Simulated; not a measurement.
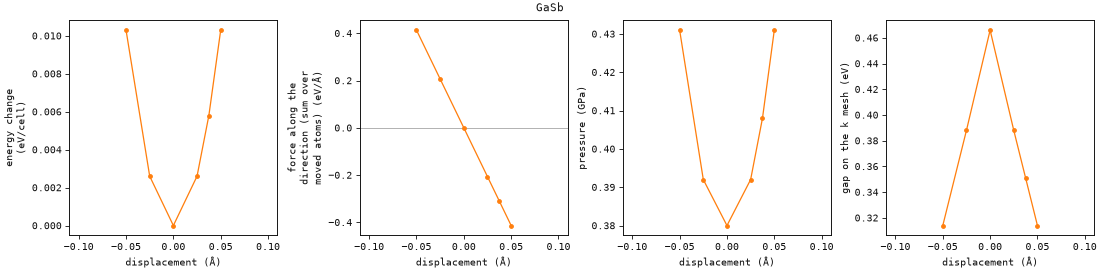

Plotted: energy change, force along the direction (sum over moved atoms), pressure and gap on the k mesh against displacement for GaSb, space group F-43m (No. 216).

The given structure:
```yaml
crystal:
  lattice:
    - [0.00000, 3.05900, 3.05900]
    - [3.05900, 0.00000, 3.05900]
    - [3.05900, 3.05900, 0.00000]
  atoms:
    - { symbol: Ga, position: [0.00000, 0.00000, 0.00000] }
    - { symbol: Sb, position: [0.75000, 0.75000, 0.75000] }
```

How it was computed, with an electronic-structure code: all atoms of one element of a crystal moved along a line, all else fixed, by plane-wave density functional theory with PAW datasets, free energies less that of the undisturbed cell, pressure positive in compression; scalar-relativistic. Level: r2SCAN, no spin polarisation.

- wave cutoff: 500 eV
- k mesh: 10×10×10
- occupations: Gaussian
- smearing width: 0.05 eV
- k shift: (0, 0, 0) (mesh steps)
- start: as given
- moved element: Ga
- direction: (0.7071, 0.7071, 0) (Cartesian unit vector)

The points at displacement −0.075, −0.025, 0.05 and 0.1 follow from computed ones by symmetry.

The points at displacement −0.1000 Å, −0.0750 Å, 0.0625 Å, 0.0750 Å, 0.0875 Å and 0.1000 Å are left out of the plot. What values does the calculation give there?

```csv
displacement (Å),energy change (eV/cell),force along the direction (sum over moved atoms) (eV/Å),pressure (GPa),gap on the k mesh (eV)
-0.1000,0.0414,0.83,0.585,0.177
-0.0750,0.0233,0.62,0.494,0.243
0.0625,0.0161,-0.52,0.459,0.278
0.0750,0.0233,-0.62,0.494,0.243
0.0875,0.0317,-0.72,0.536,0.209
0.1000,0.0414,-0.83,0.585,0.177
```

Caveats: reference crystal is not relaxed.

Cost: 8 of the runs behind this (r2SCAN single point; inputs of 2 atoms) took 27 to 99 s of wall time each (median 90 s), on one thread of Intel Xeon at 2.5 GHz (Skylake/Cascade Lake). Launch command: `dft run input.yaml --threads 1 --pin off --max-ram 2560MiB --backend cpu --events-out ev --progress --plain --runs-dir out`. The hosts were shared with other jobs. The program was a development build.
